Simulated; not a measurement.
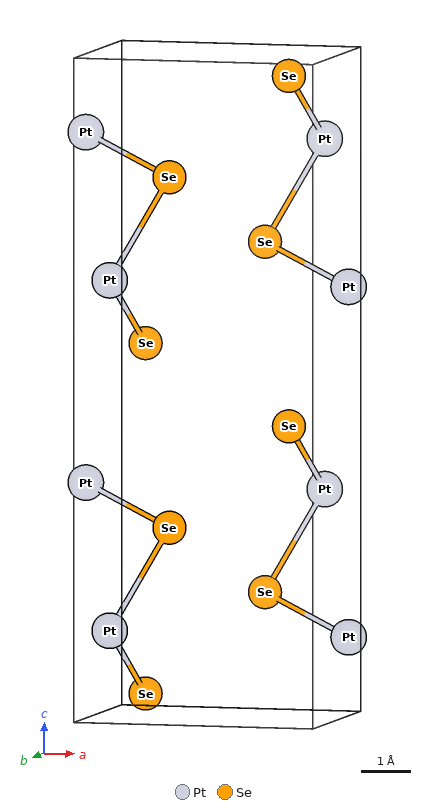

A ball-and-stick rendering, viewed from a general direction. The outline marks the conventional unit cell.

The lattice constants are a = 5.062 Å, b = 3.724 Å, c = 13.650 Å, α = 90.00°, β = 90.00°, γ = 90.00°.

The bonds drawn are Pt–Se up to 3.14 Å (cut-off distances).

> Count the atoms and give the formula.

PtSe2. The cell holds 4 Pt, 8 Se, counting shared atoms by their share.

> Space group?

P2_1/m (No. 11).

Starting structure: a structure as deposited in the Crystallography Open Database. The crystal was then opened or pressed together across a cut. It was the input of a calculation with the program.

At this level of theory the run's own cell isn't at rest (force components up to 1.0 eV/Å), so its distances can differ from those at equilibrium, the more so the softer the solid.

Run time: the PBE single point behind this (12 atoms in its input) took 97 s of wall time on 2 threads of virtual AMD Turin (Zen 5), with a peak memory of 2.5 GiB. The host was shared, and the program was a development build.
